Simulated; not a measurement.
# Run report: W18PSe35, geometry relaxation (part 4 of 4)

The same run, continued: W18PSe35 (defect cell, 54 atoms in the cell); DFT PBE, scalar-relativistic, plane waves, PAW; cutoff 420 eV, 3×3×1 k-mesh, Gaussian smearing of 0.05 eV, collinear spins. The structure derives from a Materials Project entry. The run did not end well.

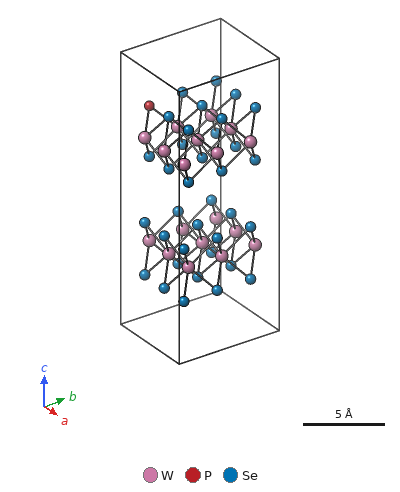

The geometry at step 4 of the log (ball-and-stick view of the cell of the calculation, with the vacuum cut short, seen slightly off an axis).

### Trajectory as extended XYZ, continued
```
54
Lattice="9.9536 0.0000 0.0000 -4.9768 8.6200 0.0000 0.0000 0.0000 24.0685" Properties=species:S:1:pos:R:3:forces:R:3 step=4 energy=-379129.16557
W     1.6323    0.9704    3.5639    0.0041  -0.0054   0.0219
W    -0.0009    3.7983    3.5634    0.0010   0.0036   0.0259
W    -1.6621    6.7000    3.5728   -0.0019   0.0013  -0.0017
W     4.9760    0.9579    3.5730    0.0003   0.0034  -0.0031
W     3.3211    3.8305    3.5756    0.0037   0.0054   0.0031
W     1.6608    6.7002    3.5733    0.0002   0.0008  -0.0068
W     8.3202    0.9699    3.5640   -0.0063  -0.0010   0.0198
W     6.6311    3.8310    3.5760   -0.0040   0.0005  -0.0007
W     4.9758    6.6974    3.5759    0.0015  -0.0064  -0.0008
W     0.0001    1.9146   20.5002   -0.0001   0.0003  -0.0032
W    -1.6589    4.7880   20.4998    0.0001  -0.0007  -0.0038
W    -3.3177    7.6612   20.4997   -0.0003   0.0004  -0.0033
W     3.3180    1.9146   20.4998   -0.0005   0.0000  -0.0037
W     1.6591    4.7880   20.4998    0.0000  -0.0009  -0.0036
W     0.0001    7.6613   20.4996    0.0000   0.0001  -0.0026
W     6.6358    1.9147   20.4998    0.0007   0.0000  -0.0039
W     4.9769    4.7879   20.4994    0.0000   0.0003  -0.0004
W     3.3180    7.6612   20.4997    0.0001   0.0002  -0.0035
P    -0.0007    1.9130    5.0981    0.0002   0.0004  -0.0624
Se   -1.6511    4.7731    5.2493   -0.0068   0.0040   0.0037
Se   -3.3256    7.6733    5.2491    0.0006  -0.0066   0.0051
Se    3.3018    1.9123    5.2494    0.0067   0.0020   0.0043
Se    1.6497    4.7727    5.2491    0.0069   0.0046   0.0043
Se   -0.0010    7.6594    5.2509    0.0014  -0.0003   0.0081
Se    6.6505    1.9122    5.2492   -0.0068   0.0029   0.0049
Se    4.9758    4.7863    5.2595    0.0008  -0.0006   0.0066
Se    3.3243    7.6734    5.2495   -0.0010  -0.0082   0.0055
Se    1.6594    0.9566   22.1794    0.0000   0.0001  -0.0109
Se    0.0001    3.8305   22.1794    0.0000  -0.0001  -0.0109
Se   -1.6588    6.7035   22.1792    0.0000   0.0001  -0.0096
Se    4.9769    0.9568   22.1792   -0.0001  -0.0001  -0.0095
Se    3.3182    3.8303   22.1792   -0.0002   0.0000  -0.0105
Se    1.6591    6.7035   22.1792    0.0000   0.0001  -0.0097
Se    8.2945    0.9566   22.1794    0.0001   0.0001  -0.0109
Se    6.6357    3.8303   22.1792    0.0002  -0.0001  -0.0105
Se    4.9769    6.7033   22.1792    0.0000   0.0000  -0.0107
Se   -0.0006    1.9125    1.8433   -0.0008   0.0015   0.0083
Se   -1.6675    4.7848    1.8943    0.0008   0.0027   0.0085
Se   -3.3236    7.6536    1.8948    0.0026  -0.0005   0.0086
Se    3.3199    1.9201    1.8945    0.0022  -0.0025   0.0081
Se    1.6659    4.7850    1.8946   -0.0004   0.0018   0.0083
Se   -0.0006    7.6594    1.8995    0.0001  -0.0001   0.0121
Se    6.6324    1.9203    1.8949   -0.0017  -0.0027   0.0086
Se    4.9761    4.7864    1.8948   -0.0006  -0.0005   0.0117
Se    3.3219    7.6534    1.8946   -0.0024   0.0003   0.0099
Se    1.6590    0.9569   18.8207   -0.0005   0.0003   0.0001
Se    0.0001    3.8301   18.8207    0.0000  -0.0007   0.0002
Se   -1.6589    6.7034   18.8205    0.0007   0.0005  -0.0003
Se    4.9769    0.9569   18.8205    0.0000  -0.0009  -0.0003
Se    3.3179    3.8301   18.8204    0.0003   0.0002   0.0000
Se    1.6592    6.7035   18.8205   -0.0008   0.0005  -0.0003
Se    8.2949    0.9569   18.8207    0.0005   0.0004   0.0001
Se    6.6360    3.8301   18.8204   -0.0003   0.0002   0.0000
Se    4.9769    6.7036   18.8204    0.0000  -0.0005  -0.0001
```

### What the run reported

```tsv
quantity	value
outcome	stopped at the time limit
wall time	57 min (CPU time 7.4 h)
peak memory	12 GiB
```

### What went wrong

The run was cut off by its time limit, so the output is incomplete. Notes on the run: starting moments were lost or changed.

Hardware used: 8 threads of Arm Neoverse V1. The host was shared with other jobs. The program was a development build.
